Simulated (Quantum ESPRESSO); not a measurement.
## MoSe$_{2}$: band-structure run (part 1 of 2)

The run: band-structure run of MoSe$_{2}$ (P6₃/mmc, 6 atoms in the cell). Method and program: Kohn-Sham DFT of a periodic cell, PBE, spin-orbit coupling, PseudoDojo 0.4 FR PBE standard, no spin polarisation (Quantum ESPRESSO 7.5).

The structure derives from an entry of the Crystallography Open Database.

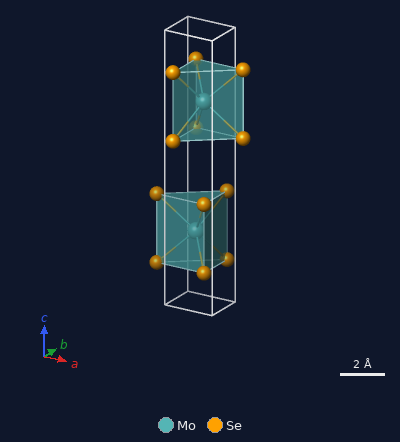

The structure (polyhedral view of the cell of the calculation, seen slightly off an axis; polyhedra are completed across the faces of the cell).

## The input
```
&CONTROL
  calculation = 'scf'
  prefix = 'pwscf'
  outdir = './tmp'
  pseudo_dir = './pseudo'
  tprnfor = .true.
  tstress = .true.
  disk_io = 'low'
/
&SYSTEM
  ibrav = 0
  nat = 6
  ntyp = 2
  ecutwfc = 86
  nbnd = 120
  occupations = 'smearing'
  smearing = 'fd'
  degauss = 0.00367493
  noncolin = .true.
  lspinorb = .true.
/
&ELECTRONS
  conv_thr = 1.2d-09
  electron_maxstep = 120
  mixing_beta = 0.5
/
ATOMIC_SPECIES
Mo    95.9500 Mo.upf
Se    78.9710 Se.upf
CELL_PARAMETERS bohr
   6.2134194978    0.0000000000    0.0000000000
  -3.1067097489    5.3809791294    0.0000000000
   0.0000000000    0.0000000000   24.3774670077
ATOMIC_POSITIONS bohr
Mo     3.1067097492    1.7936597096   18.2831002558
Mo    -0.0000000003    3.5873194198    6.0943667519
Se     3.1067097492    1.7936597096    9.1415501279
Se    -0.0000000003    3.5873194198   21.3302836317
Se     3.1067097492    1.7936597096    3.0471833760
Se    -0.0000000003    3.5873194198   15.2359168798
K_POINTS automatic
6 6 1 0 0 0
```

## File bands.in
```
&CONTROL
  calculation = 'bands'
  prefix = 'pwscf'
  outdir = './tmp'
  pseudo_dir = './pseudo'
  disk_io = 'low'
  verbosity = 'high'
/
&SYSTEM
  ibrav = 0
  nat = 6
  ntyp = 2
  ecutwfc = 86
  nbnd = 120
  occupations = 'smearing'
  smearing = 'fd'
  degauss = 0.00367493
  noncolin = .true.
  lspinorb = .true.
/
&ELECTRONS
  conv_thr = 1d-08
  electron_maxstep = 120
  mixing_beta = 0.5
  diago_full_acc = .true.
/
ATOMIC_SPECIES
Mo    95.9500 Mo.upf
Se    78.9710 Se.upf
CELL_PARAMETERS bohr
   6.2134194978    0.0000000000    0.0000000000
  -3.1067097489    5.3809791294    0.0000000000
   0.0000000000    0.0000000000   24.3774670077
ATOMIC_POSITIONS bohr
Mo     3.1067097492    1.7936597096   18.2831002558
Mo    -0.0000000003    3.5873194198    6.0943667519
Se     3.1067097492    1.7936597096    9.1415501279
Se    -0.0000000003    3.5873194198   21.3302836317
Se     3.1067097492    1.7936597096    3.0471833760
Se    -0.0000000003    3.5873194198   15.2359168798
K_POINTS crystal
60
 0.0000000000  0.0000000000  0.0000000000 1
 0.0555555556  0.0000000000  0.0000000000 1
 0.1111111111  0.0000000000  0.0000000000 1
 0.1666666667  0.0000000000  0.0000000000 1
 0.2222222222  0.0000000000  0.0000000000 1
 0.2777777778  0.0000000000  0.0000000000 1
 0.3333333333  0.0000000000  0.0000000000 1
 0.3888888889  0.0000000000  0.0000000000 1
 0.4444444444  0.0000000000  0.0000000000 1
 0.5000000000  0.0000000000  0.0000000000 1
 0.4666666667  0.0666666667  0.0000000000 1
 0.4333333333  0.1333333333  0.0000000000 1
 0.4000000000  0.2000000000  0.0000000000 1
 0.3666666667  0.2666666667  0.0000000000 1
 0.3333333333  0.3333333333  0.0000000000 1
 0.3030303030  0.3030303030  0.0000000000 1
 0.2727272727  0.2727272727  0.0000000000 1
 0.2424242424  0.2424242424  0.0000000000 1
 0.2121212121  0.2121212121  0.0000000000 1
 0.1818181818  0.1818181818  0.0000000000 1
 0.1515151515  0.1515151515  0.0000000000 1
 0.1212121212  0.1212121212  0.0000000000 1
 0.0909090909  0.0909090909  0.0000000000 1
 0.0606060606  0.0606060606  0.0000000000 1
 0.0303030303  0.0303030303  0.0000000000 1
 0.0000000000  0.0000000000  0.0000000000 1
 0.0000000000  0.0000000000  0.5000000000 1
 0.0500000000  0.0000000000  0.5000000000 1
 0.1000000000  0.0000000000  0.5000000000 1
 0.1500000000  0.0000000000  0.5000000000 1
 0.2000000000  0.0000000000  0.5000000000 1
 0.2500000000  0.0000000000  0.5000000000 1
 0.3000000000  0.0000000000  0.5000000000 1
 0.3500000000  0.0000000000  0.5000000000 1
 0.4000000000  0.0000000000  0.5000000000 1
 0.4500000000  0.0000000000  0.5000000000 1
 0.5000000000  0.0000000000  0.5000000000 1
 0.4666666667  0.0666666667  0.5000000000 1
 0.4333333333  0.1333333333  0.5000000000 1
 0.4000000000  0.2000000000  0.5000000000 1
 0.3666666667  0.2666666667  0.5000000000 1
 0.3333333333  0.3333333333  0.5000000000 1
 0.3076923077  0.3076923077  0.5000000000 1
 0.2820512821  0.2820512821  0.5000000000 1
 0.2564102564  0.2564102564  0.5000000000 1
 0.2307692308  0.2307692308  0.5000000000 1
 0.2051282051  0.2051282051  0.5000000000 1
 0.1794871795  0.1794871795  0.5000000000 1
 0.1538461538  0.1538461538  0.5000000000 1
 0.1282051282  0.1282051282  0.5000000000 1
 0.1025641026  0.1025641026  0.5000000000 1
 0.0769230769  0.0769230769  0.5000000000 1
 0.0512820513  0.0512820513  0.5000000000 1
 0.0256410256  0.0256410256  0.5000000000 1
 0.0000000000  0.0000000000  0.5000000000 1
 0.5000000000  0.0000000000  0.5000000000 1
 0.5000000000  0.0000000000  0.0000000000 1
 0.3333333333  0.3333333333  0.0000000000 1
 0.3333333333  0.3333333333  0.2500000000 1
 0.3333333333  0.3333333333  0.5000000000 1
```

Run on 2 threads of Arm Neoverse V1, 24 GiB of memory available, shared host.

Launched with:
```bash
OMP_NUM_THREADS=1 mpirun -n 2 pw.x -nk 2 -in pw.in > pw.out
OMP_NUM_THREADS=1 mpirun -n 2 pw.x -nk 2 -in bands.in > bands.out
```

## The program's output
```
This program is part of the open-source Quantum ESPRESSO suite
     for quantum simulation of materials; please cite
         "P. Giannozzi et al., J. Phys.:Condens. Matter 21 395502 (2009);
         "P. Giannozzi et al., J. Phys.:Condens. Matter 29 465901 (2017);
         "P. Giannozzi et al., J. Chem. Phys. 152 154105 (2020);
          URL
     in publications or presentations arising from this work. More details at

     Message from routine setup:
     using ibrav=0 with symmetry is DISCOURAGED, use correct ibrav instead

     K-points division:     npool     =       2
     Subspace diagonalization in iterative solution of the eigenvalue problem:
     a serial algorithm will be used

     G-vector sticks info
     --------------------
     sticks:   dense  smooth     PW     G-vecs:    dense   smooth      PW
     Sum         925     925    253                87911    87911   13493

     Using Slab Decomposition

     bravais-lattice index     =            0
     lattice parameter (alat)  =       6.2134  a.u.
     unit-cell volume          =     815.0431 (a.u.)^3
     number of atoms/cell      =            6
     number of atomic types    =            2
     number of electrons       =        92.00
     number of Kohn-Sham states=          120
     kinetic-energy cutoff     =      86.0000  Ry
     charge density cutoff     =     344.0000  Ry
     scf convergence threshold =      1.2E-09
     mixing beta               =       0.5000
     number of iterations used =            8  plain     mixing
     Exchange-correlation= PBE
                           (   1   4   3   4   0   0   0)
     Non magnetic calculation with spin-orbit

     celldm(1)=   6.213419  celldm(2)=   0.000000  celldm(3)=   0.000000
     celldm(4)=   0.000000  celldm(5)=   0.000000  celldm(6)=   0.000000

     crystal axes: (cart. coord. in units of alat)
               a(1) = (   1.000000   0.000000   0.000000 )
               a(2) = (  -0.500000   0.866025   0.000000 )
               a(3) = (   0.000000   0.000000   3.923358 )

     reciprocal axes: (cart. coord. in units 2 pi/alat)
               b(1) = (  1.000000  0.577350 -0.000000 )
               b(2) = (  0.000000  1.154701  0.000000 )
               b(3) = (  0.000000 -0.000000  0.254884 )

     PseudoPot. # 1 for Mo read from file:
     Mo.upf
     Pseudo is Norm-conserving + core correction, Zval = 14.0
     Generated using ONCVPSP code by D. R. Hamann
     Using radial grid of 1640 points, 10 beta functions with:
                l(1) =   0
                l(2) =   0
                l(3) =   1
                l(4) =   1
                l(5) =   1
                l(6) =   1
                l(7) =   2
                l(8) =   2
                l(9) =   2
               l(10) =   2

     PseudoPot. # 2 for Se read from file:
     Se.upf
     Pseudo is Norm-conserving + core correction, Zval = 16.0
     Generated using ONCVPSP code by D. R. Hamann
     Using radial grid of 1214 points, 10 beta functions with:
                l(1) =   0
                l(2) =   0
                l(3) =   1
                l(4) =   1
                l(5) =   1
                l(6) =   1
                l(7) =   2
                l(8) =   2
                l(9) =   2
               l(10) =   2

     atomic species   valence    mass     pseudopotential
     Mo               14.00    95.95000     Mo( 1.00)
     Se               16.00    78.97100     Se( 1.00)

     24 Sym. Ops., with inversion, found (12 have fractional translation)

   Cartesian axes

     site n.     atom                  positions (alat units)
         1        Mo     tau(   1) = (   0.5000000   0.2886751   2.9425182  )
         2        Mo     tau(   2) = (  -0.0000000   0.5773503   0.9808394  )
         3        Se     tau(   3) = (   0.5000000   0.2886751   1.4712591  )
         4        Se     tau(   4) = (  -0.0000000   0.5773503   3.4329380  )
         5        Se     tau(   5) = (   0.5000000   0.2886751   0.4904197  )
         6        Se     tau(   6) = (  -0.0000000   0.5773503   2.4520985  )

     number of k points=     7  Fermi-Dirac smearing, width (Ry)=  0.0037
                       cart. coord. in units 2pi/alat
        k(    1) = (   0.0000000   0.0000000   0.0000000), wk =   0.0277778
        k(    2) = (   0.0000000   0.1924501   0.0000000), wk =   0.1666667
        k(    3) = (   0.0000000   0.3849002   0.0000000), wk =   0.1666667
        k(    4) = (   0.0000000  -0.5773503   0.0000000), wk =   0.0833333
        k(    5) = (   0.1666667   0.2886751   0.0000000), wk =   0.1666667
        k(    6) = (   0.1666667   0.4811252   0.0000000), wk =   0.3333333
        k(    7) = (   0.3333333   0.5773503   0.0000000), wk =   0.0555556

     Dense  grid:    87911 G-vectors     FFT dimensions: (  40,  40, 144)

     Initial potential from superposition of free atoms

     starting charge      91.9968, renormalised to      92.0000
     Starting wfcs are  112 randomized atomic wfcs +    8 random wfcs

     Self-consistent Calculation

     iteration #  1     ecut=    86.00 Ry     beta= 0.50
     Davidson diagonalization with overlap
     ethr =  1.00E-02,  avg # of iterations =  5.4

     Threshold (ethr) on eigenvalues was too large:
     Diagonalizing with lowered threshold

     Davidson diagonalization with overlap
     ethr =  5.73E-04,  avg # of iterations =  1.7

     total energy              =   -1250.88418554 Ry
     estimated scf accuracy    <       0.53896149 Ry

     iteration #  2     ecut=    86.00 Ry     beta= 0.50
     Davidson diagonalization with overlap
     ethr =  5.86E-04,  avg # of iterations =  2.9

     total energy              =   -1250.77710728 Ry
     estimated scf accuracy    <       1.89154332 Ry

     iteration #  3     ecut=    86.00 Ry     beta= 0.50
     Davidson diagonalization with overlap
     ethr =  5.86E-04,  avg # of iterations =  3.1

     total energy              =   -1251.07569744 Ry
     estimated scf accuracy    <       0.09432269 Ry

     iteration #  4     ecut=    86.00 Ry     beta= 0.50
     Davidson diagonalization with overlap
     c_bands:  2 eigenvalues not converged
     ethr =  1.03E-04,  avg # of iterations =  8.1

     total energy              =   -1251.08359583 Ry
     estimated scf accuracy    <       0.00368688 Ry

     iteration #  5     ecut=    86.00 Ry     beta= 0.50
     Davidson diagonalization with overlap
     ethr =  4.01E-06,  avg # of iterations =  7.7

     total energy              =   -1251.08408723 Ry
     estimated scf accuracy    <       0.00061438 Ry

     iteration #  6     ecut=    86.00 Ry     beta= 0.50
     Davidson diagonalization with overlap
     ethr =  6.68E-07,  avg # of iterations =  2.1

     total energy              =   -1251.08420851 Ry
     estimated scf accuracy    <       0.00009518 Ry

     iteration #  7     ecut=    86.00 Ry     beta= 0.50
     Davidson diagonalization with overlap
     ethr =  1.03E-07,  avg # of iterations =  1.4

     total energy              =   -1251.08422106 Ry
     estimated scf accuracy    <       0.00000042 Ry

     iteration #  8     ecut=    86.00 Ry     beta= 0.50
     Davidson diagonalization with overlap
     ethr =  4.54E-10,  avg # of iterations =  4.9

     total energy              =   -1251.08422140 Ry
     estimated scf accuracy    <       0.00000004 Ry

     iteration #  9     ecut=    86.00 Ry     beta= 0.50
     Davidson diagonalization with overlap
     ethr =  4.86E-11,  avg # of iterations =  2.1

     total energy              =   -1251.08422141 Ry
     estimated scf accuracy    <          5.1E-09 Ry

     iteration # 10     ecut=    86.00 Ry     beta= 0.50
     Davidson diagonalization with overlap
     ethr =  5.58E-12,  avg # of iterations =  3.0

     End of self-consistent calculation

          k = 0.0000 0.0000 0.0000 ( 10961 PWs)   bands (ev):
```

The PBE band structure with spin-orbit coupling behind this (6 atoms in its input) took 32 min (wall time) on 2 MPI ranks of Arm Neoverse V1. The machine was shared, so the time is rough.
